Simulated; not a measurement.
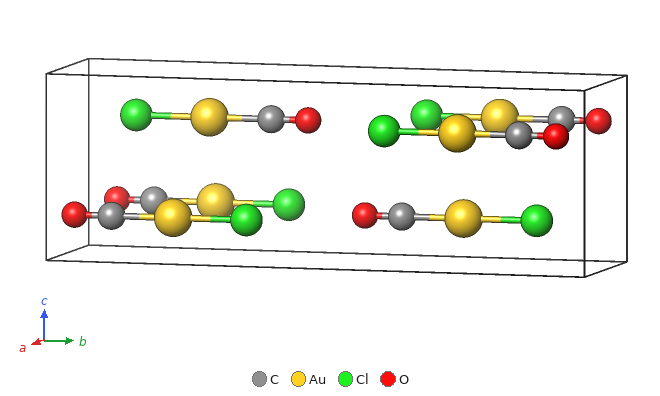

Shown here is a ball-and-stick view of the crystal, taken slightly off an axis. The conventional unit cell is drawn as a box.

Connected in the drawing: Au–C up to 2.41 Å, Au–Cl up to 2.86 Å, C–O up to 1.65 Å (cut-off distances).

The composition is AuCClO.

> Give the coordination environment of C.

Each C has one Au and one O in a nearly linear arrangement.

> What lies around Au?

Each Au has one C and one Cl in a nearly linear arrangement.

> Describe the bonded network.

The bonds build separate AuCClO groups.

Provenance: a structure listed in the Materials Project. Earlier steps of the study may have refined or changed the cell and positions. A calculation with the program used it as input.

At this level of theory the cell isn't at rest (force components up to 1.1 eV/Å), so its distances can differ from those at equilibrium, the more so the softer the solid.

Run time: a run of the PBEsol single point behind this (8 atoms in its input) took 1.8 s (wall time) on 4 threads of Intel Xeon 6975P-C (Granite Rapids), with a peak memory of 0.72 GiB. The host was shared with other jobs. The program was a development build.
